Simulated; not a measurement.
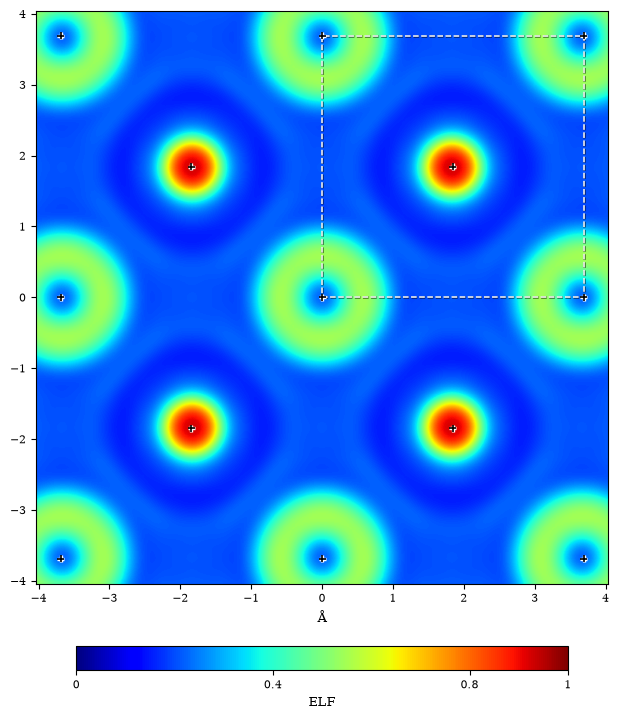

The electron localisation function on a plane through atoms (crosses mark nuclei in the plane).

Theory: Kohn-Sham DFT of a periodic cell, PBEsol, built-in PAW.

Candidates:
A. Cu₃Pd, a = 3.69 Å, b = 3.69 Å, c = 3.69 Å, α = 90.00°, β = 90.00°, γ = 90.00°. Space group Pm-3m; computed pressure about −5 GPa in this cell.
B. Cs, a = 7.95 Å, b = 7.95 Å, c = 7.95 Å, α = 90.00°, β = 90.00°, γ = 90.00°. Space group Fm-3m; a cell that goes back to a database of computed crystals (as listed there, or changed since), not necessarily the ambient phase.

Which system is this?

Answer. Candidate A: Cu₃Pd on the (010) plane of the conventional cell, which holds Pd and Cu. Cu–Pd (2.61 Å): the ELF is about 0.20 at the midpoint: no localised pair shows between them.

Run times: of two timed runs behind this (PBEsol single point), the shorter took 1.3 s of wall time and the longer 2.4 s, on one thread of Intel Xeon at 2.3 GHz. The hosts were shared, so the times are rough. The program was a development build.
